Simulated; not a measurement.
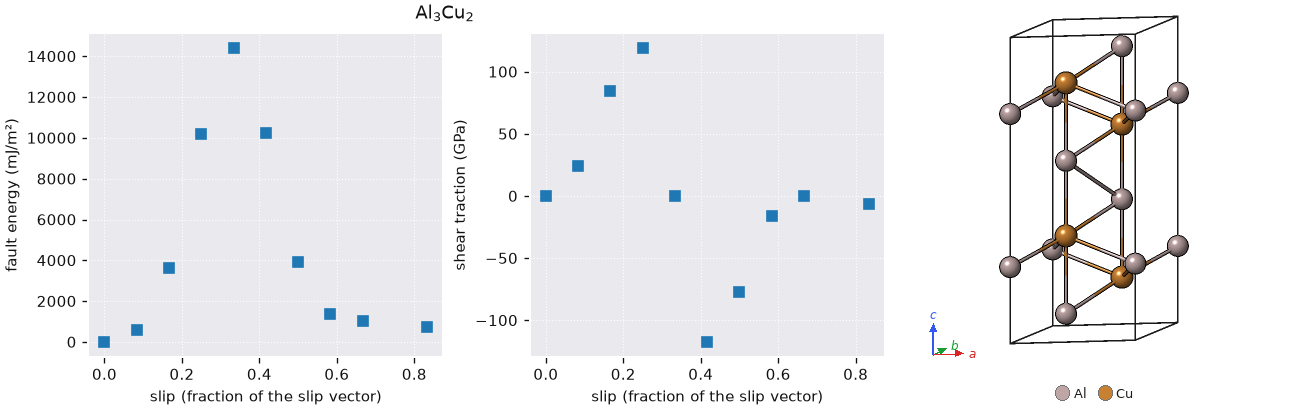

The plot gives the computed fault energy and shear traction against slip for Al₃Cu₂, space group P-3m1 (No. 164). The cell is drawn beside the plot.

Starting cell:
```yaml
crystal:
  lattice:
    - [-2.04929, -3.54948, 0.00000]
    - [2.04929, -3.54948, 0.00000]
    - [0.00000, 0.00000, 9.96420]
  atoms:
    - { symbol: Al, position: [0.00000, 0.00000, 0.75000] }
    - { symbol: Al, position: [0.00000, 0.00000, 0.25000] }
    - { symbol: Al, position: [0.66667, 0.66667, 0.92575] }
    - { symbol: Al, position: [0.66667, 0.66667, 0.42575] }
    - { symbol: Al, position: [0.33333, 0.33333, 0.07425] }
    - { symbol: Al, position: [0.33333, 0.33333, 0.57425] }
    - { symbol: Cu, position: [0.66667, 0.66667, 0.17114] }
    - { symbol: Cu, position: [0.66667, 0.66667, 0.67114] }
    - { symbol: Cu, position: [0.33333, 0.33333, 0.82886] }
    - { symbol: Cu, position: [0.33333, 0.33333, 0.32886] }
```

Computed with an electronic-structure code: rigid slide of a crystal across a plane by tilting cell vector c, one fault a cell, unrelaxed, by plane-wave density functional theory with PAW datasets, free energies less that of the undisturbed cell; scalar-relativistic. Level: PBEsol, no spin polarisation.

| setting | value |
| --- | --- |
| wave cutoff | 420 eV |
| k mesh | 13×13×5 |
| occupations | Gaussian |
| smearing width | 0.15 eV |
| k shift | (0, 0, 0) (mesh steps) |
| start | relaxed |
| height of the cut | 0 (fraction of cell vector c) |
| slip vector | (1, 1) (multiples of cell vectors a and b) |

### How high is the barrier to slip, and is there a metastable fault?

The highest fault energy among the points, a lower bound to the barrier to rigid slip along this vector, is 14400 mJ/m² at slip 0.333; no local minimum, hence no metastable fault, shows among the points.

### How does the shear traction vary with slip?

It goes from 0 GPa at slip 0.0000 to −7 GPa at 0.8333, not monotonically, with a high of 119 GPa at 0.2500 and a low of −117 GPa at 0.4167.

### What does the calculation give for the spacing at cut?

1.48 Å.

Caveats: atoms far too close at some points of the scan.

Timing: 10 of the runs behind this (PBEsol single point; inputs of 10 atoms) needed 14 to 41 s of wall time each (median 32 s), on 2 threads of Intel Xeon 6975P-C (Granite Rapids). Launch command: `dft run input.yaml --threads 2 --pin off --max-ram 5120MiB --backend cpu --events-out ev --progress --plain --runs-dir out`. The hosts were shared, so the times are rough. The program was a development build.
